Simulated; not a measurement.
## Run report: WO$_{3}$, single-point calculation

- system: WO$_{3}$ (P6/mmm, 12 atoms in the cell)
- method: DFT LDA, scalar-relativistic, plane waves, PAW, PAW set soft_1, no spin polarisation

The structure derives from an entry of the Crystallography Open Database. Figures and captions count atoms from 1; the log counts them from 0 in places.

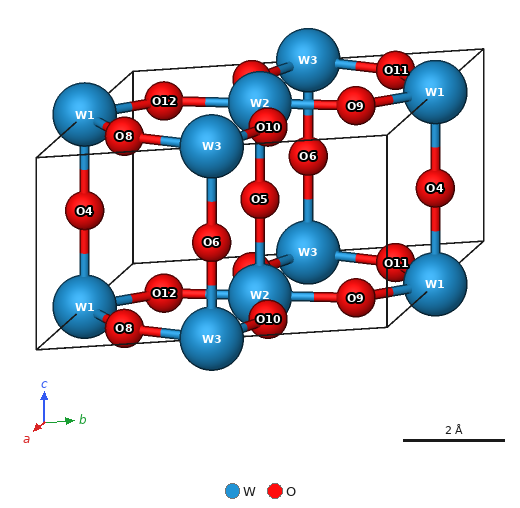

Fig. 1: The structure as given in the input (ball-and-stick view of the cell of the calculation, seen slightly off an axis; atoms are numbered from 1 in the order of the input). Near neighbours in the crystal (not all of them lie inside the picture): W has 6 O at 1.92 to 1.97 Å; O has 2 W at 1.92 to 1.97 Å.

### The input
```yaml
crystal:
  lattice:
    - [7.1943224808, 0.0, 0.0]
    - [-3.5971612404, 6.2304660314, 0.0]
    - [0.0, 0.0, 3.9388915582]
  atoms:
    - { symbol: W, position: [0.5, 0.0, 0.0] }
    - { symbol: W, position: [0.5, 0.5, 0.0] }
    - { symbol: W, position: [0.0, 0.5, 0.0] }
    - { symbol: O, position: [0.5, 0.0, 0.5] }
    - { symbol: O, position: [0.5, 0.5, 0.5] }
    - { symbol: O, position: [0.0, 0.5, 0.5] }
    - { symbol: O, position: [0.1968962285, 0.3937924571, 0.0] }
    - { symbol: O, position: [0.8031037715, 0.1968962285, 0.0] }
    - { symbol: O, position: [0.6062075429, 0.8031037715, 0.0] }
    - { symbol: O, position: [0.8031037715, 0.6062075429, 0.0] }
    - { symbol: O, position: [0.1968962285, 0.8031037715, 0.0] }
    - { symbol: O, position: [0.3937924571, 0.1968962285, 0.0] }
basis:
  ecutwfc: 520.0
kpoints:
  mp_grid: { grid: [6, 6, 8] }
hamiltonian:
  xc: lda
  pseudopotentials: { kind: paw, paw: { folder: soft_1 } }
scf:
  occupations: { method: gaussian, width: 0.05 }
output:
  forces: true
  stress: true
  eigenvalues: true
  write_density: true
  write_potential: true
  elf: true
  volumetric_format: npy
```

Run as:
```bash
dft run input.yaml --threads 4 --pin off --max-ram 8192MiB --backend cpu --events-out ev --progress --plain --runs-dir out
```

### The program's output
```
Warning: [file] the record states the generating functional pbe (its physics header spells it `PBE`), which answers neither for hamiltonian.xc's functional nor for the lda family's — results may be inconsistent (PPs are generated against a specific XC)
Warning: [file] the record states the generating functional pbe (its physics header spells it `PBE`), which answers neither for hamiltonian.xc's functional nor for the lda family's — results may be inconsistent (PPs are generated against a specific XC)
Engine: dft, aarch64-unknown-linux-gnu
Pseudopotentials: kind: paw
Pseudopotential: W, paw, valence charge 14, recommended cutoff 420 eV (normal), [file]
Pseudopotential: O, paw, valence charge 6, recommended cutoff 420 eV (normal), [file]
Functional definition: SPW92
  exchange = slater_x
  correlation = pw_c
Crystal: 12 atoms, lattice volume = 176.557 Å³
Basis set: ecut = 520 eV, 4773 PW (Γ)
Bands: 60, of which v1, the nominal top of the filled ones, is band 48 counted from 1 (47 counted from 0)
Symmetry: 24 space group operations
Space group: P6/mmm (ITA 191), of the structure as read, at distance tolerance 5.6e-5 Å
k-points: 35 of 288
Non-local potential: W, projectors of the file, l = 0: 3, l = 1: 2, l = 2: 2, l = 3: 1
Non-local potential: O, projectors of the file, l = 0: 2, l = 1: 2, l = 2: 1
PAW form: soft (Blöchl's): semilocal exchange-correlation on the pseudo side does not see the compensation charge
PAW frozen core: W, regenerated for the run's functional, and the local potential with it (the file was generated under x = pbe(κ = 0.804, μ = 0.2195149727645171), c = pbe(β = 0.06672455060314922))
PAW frozen core: O, regenerated for the run's functional, and the local potential with it (the file was generated under x = pbe(κ = 0.804, μ = 0.2195149727645171), c = pbe(β = 0.06672455060314922))
PAW one-centre angular grid: W, 590 points (default); XC on 64 Gauss nodes
PAW one-centre angular grid: O, 110 points (default); XC on 64 Gauss nodes
Initial density: superposition of atomic densities (chi_scale 0.1, normalization cell, long waves kept (reshape's long-wave potential 0.11 eV rms))
Initial wavefunctions: pseudopotential atomic-orbital guess
Functional: x = slater, c = lda
SCF iter   1: F=—  HF=-35395.182062 eV  |F-HF|=—  |Δ(HF+E_count)|=         —  Δρ=1.11e-1  dr2=2.27e1  ethr=3.10e-3  ⟨swp⟩=6.2  Hψ=7610  notcnv=0  defer=1
preconditioner: auto → Resta (q_TF=auto, 2.465 Å⁻¹)  ε∞=5.0  [insulator: Δε(μ)=2.331 eV  Ē_g=11.854 eV  σ=0.050 eV  W_gap=1.00  n_scr=44 (ndim 8)  ℏωp=23.7 eV  f_vac=0.166  D(μ)=0.00/eV (n_scr^D=0)  ε∞_Penn≈5.0]
SCF iter   2: F=—  HF=-35391.211430 eV  |F-HF|=—  |Δ(HF+E_count)|=    3.97e0  Δρ=5.89e-2  dr2=4.26e0  ethr=3.10e-3  ⟨swp⟩=3.0  Hψ=4283  notcnv=0  defer=113
preconditioner: auto → LDOS  [metal: Δε(μ)=0.004 eV  Ē_g=10.423 eV  σ=0.050 eV  W_gap=0.04  n_scr=44 (ndim 8)  ℏωp=23.7 eV  f_vac=0.184  D(μ)=3.25/eV (n_scr^D=14)  β→1.0]
SCF iter   3: F=—  HF=-35390.459494 eV  |F-HF|=—  |Δ(HF+E_count)|=   7.52e-1  Δρ=1.39e-2  dr2=3.94e-1  ethr=3.10e-3  ⟨swp⟩=2.1  Hψ=3572  notcnv=0  defer=105
SCF iter   4: F=—  HF=-35390.399959 eV  |F-HF|=—  |Δ(HF+E_count)|=   5.95e-2  Δρ=3.35e-3  dr2=4.13e-2  ethr=4.10e-4  ⟨swp⟩=2.0  Hψ=3383  notcnv=0  defer=109
SCF iter   5: F=—  HF=-35390.387745 eV  |F-HF|=—  |Δ(HF+E_count)|=   1.22e-2  Δρ=1.12e-3  dr2=4.21e-3  ethr=4.31e-5  ⟨swp⟩=2.0  Hψ=3136  notcnv=0  defer=109
SCF iter   6: F=—  HF=-35390.386739 eV  |F-HF|=—  |Δ(HF+E_count)|=   1.01e-3  Δρ=3.71e-4  dr2=2.61e-4  ethr=4.38e-6  ⟨swp⟩=2.8  Hψ=3882  notcnv=0  defer=109
SCF iter   7: F=—  HF=-35390.386699 eV  |F-HF|=—  |Δ(HF+E_count)|=   4.04e-5  Δρ=7.39e-5  dr2=1.23e-5  ethr=2.72e-7  ⟨swp⟩=2.0  Hψ=2953  notcnv=0  defer=109
SCF iter   8: F=—  HF=-35390.386860 eV  |F-HF|=—  |Δ(HF+E_count)|=   1.61e-4  Δρ=2.33e-5  dr2=1.11e-6  ethr=1.28e-8  ⟨swp⟩=2.2  Hψ=3511  notcnv=0  defer=109
SCF iter   9: F=—  HF=-35390.386859 eV  |F-HF|=—  |Δ(HF+E_count)|=   2.21e-7  Δρ=7.04e-6  dr2=1.29e-7  ethr=1.15e-9  ⟨swp⟩=2.4  Hψ=2887  notcnv=0  defer=109
SCF iter  10: F=-35390.386859 eV  HF=-35390.386859 eV  |F-HF|=5.24e-10  |Δ(HF+E_count)|=   3.23e-8  Δρ=6.59e-7  dr2=6.78e-10  ethr=1.04e-10  ⟨swp⟩=15.6  Hψ=14119  notcnv=0
SCF 1 converged in 10 iterations: F = -35390.386859 eV  dr2 = 6.78e-10
  greatest PAW one-centre occupation: 0.999 electrons in one spin orbital (limit 2), on the W atom at site 2 (counted from 0), in its partial waves of l = 0
```

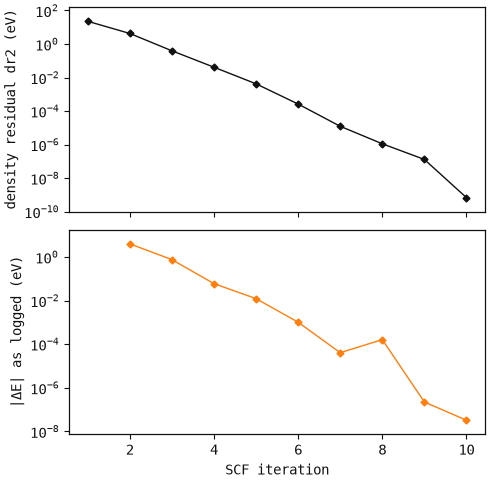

Fig. 2: Convergence of the self-consistent field: density residual dr2 and size of the energy change against the SCF iteration. The residual falls at every step.

```
SCF converged after 10 iterations
Free energy (F): -35390.386859 eV
Harris-Foulkes:  -35390.386859 eV  (|F-HF|=5.24e-10)
Internal energy: -35390.386859 eV  (E = F + TS)
E sigma→0 (E₀):  -35390.386859 eV
Fermi energy:    4.995556 eV
--- Per-component energies (eV) ---
  E_band       = -1168.801696
  E_kinetic    = 2729.713488
  E_local      = -9129.077643  (includes V_loc(G=0)·N_el)
  E_nonlocal   = 431.377244
  E_hartree    = 3589.809998
  E_xc         = -1412.705831
  E_vxc        = -1484.993264  (∫ρ·V_xc dr)
  E_paw        = -26334.269876  (= ΣΔE_a)
  E_vpaw       = -895.441919  (= ΣTr[D̂ρ^β])
  E_aug_tail   = 0.002122  (compensation charges beyond the density's cutoff)
  E_ewald      = -5266.958404
  E_core_change = 1.722041  (= ΣΔE_core)
  E_smearing   = -0.000000  (= −TS)
  E_closure    = -0.000000  (closes the sum)
  Σ components = -35390.386859   (vs F -35390.386859, Δ=0.00e0)
--- Forces (eV/Å), atoms counted from 1 ---
  atom   1  W      0.00000000     0.00000000     0.00000000
  atom   2  W      0.00000000     0.00000000     0.00000000
  atom   3  W      0.00000000    -0.00000000     0.00000000
  atom   4  O     -0.00000000    -0.00000000     0.00000000
  atom   5  O     -0.00000000    -0.00000000     0.00000000
  atom   6  O      0.00000000    -0.00000000     0.00000000
  atom   7  O      0.00000000     2.58412820     0.00000000
  atom   8  O     -2.23792067     1.29206410     0.00000000
  atom   9  O     -2.23792067    -1.29206410     0.00000000
  atom  10  O      0.00000000    -2.58412820     0.00000000
  atom  11  O      2.23792067    -1.29206410     0.00000000
  atom  12  O      2.23792067     1.29206410     0.00000000
  max |Σ_I F_I| component: 1.78e-15 eV/Å
--- Stress (GPa, compression-positive) ---
       -5.681653       0.000000       0.000000
        0.000000      -5.681653       0.000000
        0.000000       0.000000     -23.031711
  P = ⅓ Tr σ = -11.4650 GPa (-114.650 kbar)
--- Band table (eV; the first three rows and the last of 35) ---
  k-point 0: bands = ["-70.1662", "-70.1641", "-70.1641", "-34.4302", "-34.4302", "-34.4294", "-34.3443", "-34.2983", "-34.2983", "-34.2380", "-34.2294", "-34.2294", "-13.4597", "-12.8270", "-12.8270", "-12.2253", "-12.2178", "-12.2178", "-11.5043", "-11.5043", "-11.2167", "-2.2495", "-2.2495", "-1.5552", "-0.8827", "1.0025", "1.0025", "1.2875", "1.4873", "1.4931", "1.9575", "1.9575", "2.1074", "2.2469", "2.2469", "2.4872", "2.4872", "3.1125", "3.1125", "3.5040", "3.5040", "3.6263", "3.6263", "3.6608", "3.6668", "3.8569", "3.9708", "3.9708", "5.2289", "5.4020", "5.4020", "6.6539", "6.6539", "7.8901", "8.1064", "8.7704", "8.7704", "10.0018", "10.4317", "10.4317"]
  k-point 1: bands = ["-70.1662", "-70.1641", "-70.1641", "-34.4298", "-34.4298", "-34.4290", "-34.3440", "-34.2980", "-34.2980", "-34.2442", "-34.2355", "-34.2355", "-13.4287", "-12.8049", "-12.8049", "-12.1074", "-12.0891", "-12.0891", "-11.5002", "-11.5002", "-11.2127", "-2.2472", "-2.2472", "-1.5538", "-0.8715", "0.6547", "0.6547", "0.7611", "1.0800", "1.5006", "1.5834", "1.5834", "1.9611", "1.9611", "2.5121", "2.5121", "2.5296", "3.1725", "3.2152", "3.2152", "3.2984", "3.4491", "3.4491", "3.4724", "3.4724", "3.8021", "3.8021", "3.8115", "5.9346", "6.0447", "6.0447", "6.6578", "6.6578", "7.9735", "8.2270", "8.8642", "8.8642", "10.7415", "11.2033", "11.2033"]
  k-point 2: bands = ["-70.1662", "-70.1642", "-70.1642", "-34.4289", "-34.4289", "-34.4281", "-34.3432", "-34.2972", "-34.2972", "-34.2593", "-34.2504", "-34.2504", "-13.3679", "-12.7707", "-12.7707", "-11.7806", "-11.7297", "-11.7297", "-11.4901", "-11.4901", "-11.2031", "-2.2425", "-2.2425", "-1.5506", "-0.8444", "-0.0776", "0.0794", "0.0794", "0.0930", "0.1418", "0.1418", "1.5268", "1.9491", "1.9491", "2.5262", "2.5262", "2.5633", "2.6004", "2.6193", "2.6193", "2.8764", "3.2541", "3.2541", "3.6843", "3.6843", "4.1845", "4.1845", "4.1950", "6.6662", "6.6662", "7.0418", "7.1143", "7.1143", "8.0662", "8.5983", "9.1599", "9.1599", "11.8393", "12.1786", "12.1786"]
  k-point 34: bands = ["-70.1653", "-70.1653", "-70.1643", "-34.4095", "-34.3963", "-34.3963", "-34.3506", "-34.3506", "-34.3147", "-34.2759", "-34.2759", "-34.2713", "-12.7735", "-12.7735", "-12.2644", "-12.0730", "-11.6979", "-11.6979", "-11.1532", "-11.1532", "-11.1033", "-1.7362", "-1.7177", "-1.7177", "-1.2839", "-1.0760", "-1.0760", "-0.3015", "-0.0765", "-0.0765", "0.3787", "0.3787", "0.6537", "0.6537", "0.9238", "0.9238", "1.0870", "1.5366", "1.5458", "3.5914", "3.5914", "3.7985", "3.7985", "4.0018", "4.0169", "4.4939", "4.5567", "4.5567", "7.1288", "8.1116", "8.1116", "8.5162", "8.5162", "8.6101", "9.2066", "9.2066", "9.2682", "13.0173", "13.0371", "13.0371"]
```

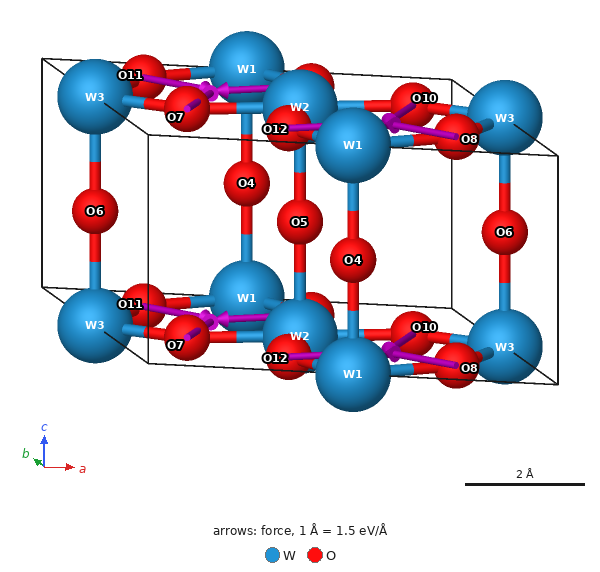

Fig. 3: Forces on the atoms as pink arrows (ball-and-stick view of the cell of the calculation, seen slightly off an axis; atoms are numbered from 1 in the order of the input). The largest act on O7, O8, O9, O10, O11, O12 (2.58 eV/Å). The geometry is not a stationary point of this energy.

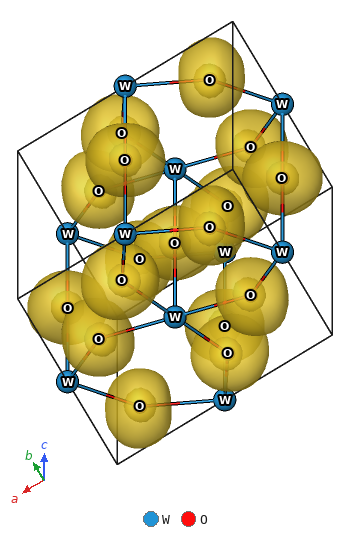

Fig. 4: Isosurface of the electron localisation function at 0.7 (yellow), seen at an oblique angle. Core shells and regions of very low density are left out. Sticks mark near contacts. The outline is the cell set on symmetry axes. Profiles from the grid: W–O (1.92 Å): the ELF peaks at about 0.80 in the valence shell of O, 0.6 Å from its nucleus, and drops to about 0.25 between the two atoms. W–O (1.97 Å): the ELF peaks at about 0.80 in the valence shell of O, 0.6 Å from its nucleus, and drops to about 0.25 between the two atoms. Core electrons are frozen (PAW), so the fields are smoothed inside the atomic spheres.

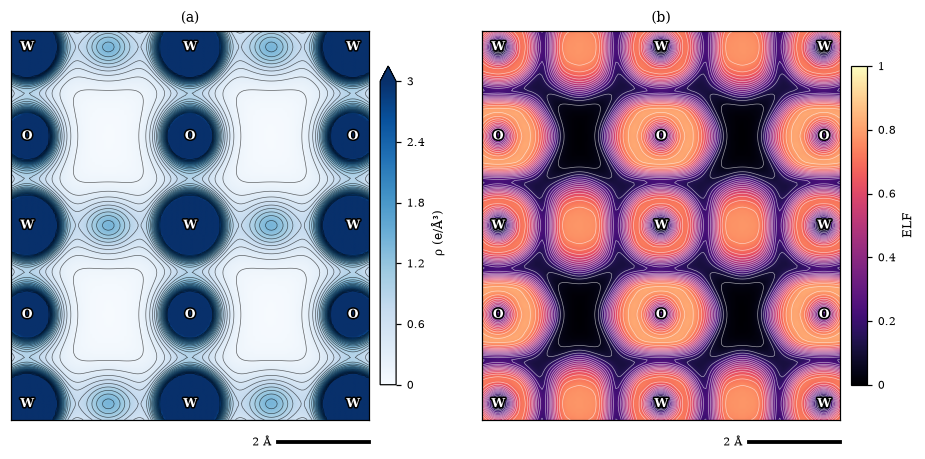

Fig. 5: (a) valence pseudo-density; (b) electron localisation function on the (010) plane of the conventional cell. Atoms in the plane: W and O. W–O (1.97 Å): ρ is about 0.93 e/Å³ halfway; the ELF peaks at about 0.80 in the valence shell of O, 0.6 Å from its nucleus, and drops to about 0.20 between the two atoms. Away from the nuclei the density in this plane falls to 0.02 e/Å³ at its lowest. The strong features right at W lie inside the PAW spheres (semicore, d or f shells) and say nothing about bonding.

### Results in brief

- outcome: converged
- space group (tolerance 0.01 Å): P6/mmm (191)
- electrons treated: 96
- free energy: −35390.3869 eV
- Fermi energy: 4.996 eV
- gap on the k-point mesh: 0.47 eV
- pressure: −11.47 GPa
- largest force (length of the vector): 2.584 eV/Å
- hardware: 4 threads of Arm Neoverse V1, 24 GiB of memory available, shared host
- wall time: 14 s (CPU time 54 s)
- peak memory: 0.8 GiB

The program warns: the PAW datasets were made with another functional. Spin–orbit coupling is left out, which matters for W.
